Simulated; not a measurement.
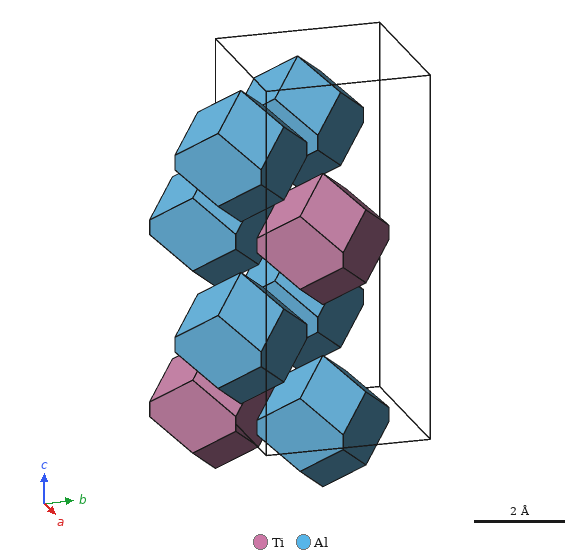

Computed Voronoi cells of the atoms in the unit cell of TiAl₃ (space group I4/mmm (No. 139), a = 3.847 Å, b = 3.847 Å, c = 8.614 Å, α = 90.00°, β = 90.00°, γ = 90.00°), coloured by the element inside, shrunk a little to part them. Origin: the geometry relaxed with DFT PBE, scalar-relativistic, plane waves, PAW.

| site | Wyckoff | x | y | z |
| --- | --- | --- | --- | --- |
| Ti | 2a | 0.0000 | 0.0000 | 0.0000 |
| Al1 | 2b | 0.5000 | 0.5000 | 0.0000 |
| Al2 | 4d | 0.0000 | 0.5000 | 0.2500 |

> What share of the volume falls to each element, and how large are the cells?

Ti: 15.9 Å³ per atom, 25 % of the volume; Al: 15.9 Å³ per atom, 75 % of the volume. The partition uses no radii, so it reflects positions alone and not ionic sizes.

> What shape is the cell of Al2?

An elongated dodecahedron; index ⟨0,8,0,4⟩, 12 faces.

Run time: the PBE cell relaxation behind this (8 atoms in its input) took 92 s of wall time on one thread of Intel Xeon Platinum 8488C (Sapphire Rapids), with a peak memory of 0.65 GiB. The host was shared, and the program was a development build.
